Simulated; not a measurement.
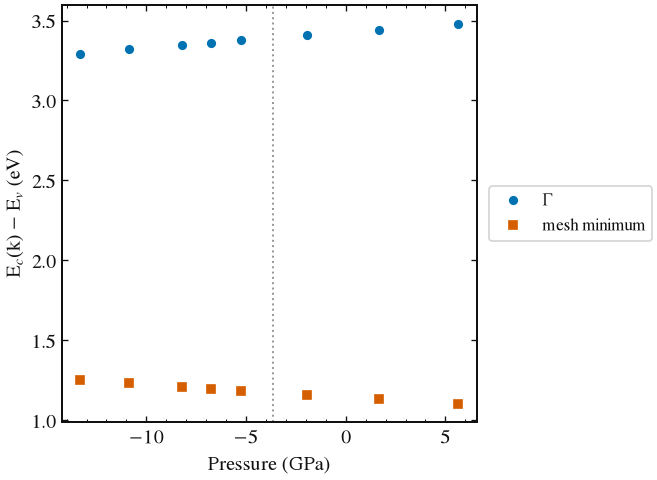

Lowest conduction level at Γ, counted from the valence-band top at Γ, and the lowest one over the whole k mesh (the mesh minimum, which lies off that point). One run is left out (dotted line).

System: zincblende BP, space group F-43m, 2 atoms in the primitive cell. The cell is scaled uniformly. LDA, built-in PAW set, no spin polarisation, no spin-orbit coupling, 12×12×12 k mesh, 420 eV cutoff.

| pressure | Γ (eV) | mesh minimum (eV) | volume (Å³/atom) |
| --- | --- | --- | --- |
| −13.3 GPa | 3.29 | 1.25 | 12.38 |
| −10.9 GPa | 3.32 | 1.23 | 12.15 |
| −8.2 GPa | 3.35 | 1.21 | 11.92 |
| −6.7 GPa | 3.36 | 1.20 | 11.80 |
| −5.2 GPa | 3.38 | 1.18 | 11.68 |
| −2.0 GPa | 3.41 | 1.16 | 11.45 |
| 1.6 GPa | 3.44 | 1.13 | 11.21 |
| 5.6 GPa | 3.48 | 1.11 | 10.98 |

Fill in the row for −3.6 GPa.

Answer. Fits through the other points give 3.39 eV at Γ and 1.17 eV at the mesh minimum (straight lines). The run itself gives 3.39 and 1.17 eV, within 0.01 eV of the estimates.

The PAW data sets were made with another functional. LDA, GGA and most meta-GGA functionals understate gaps.

Timing: 9 timed runs behind this (inputs of 2 atoms) needed 1.3 to 24 s of wall time each (median 2.4 s), on one thread of Arm Neoverse V1 or Intel Xeon 6975P-C (Granite Rapids). The hosts were shared, so the times are rough. The program was a development build.
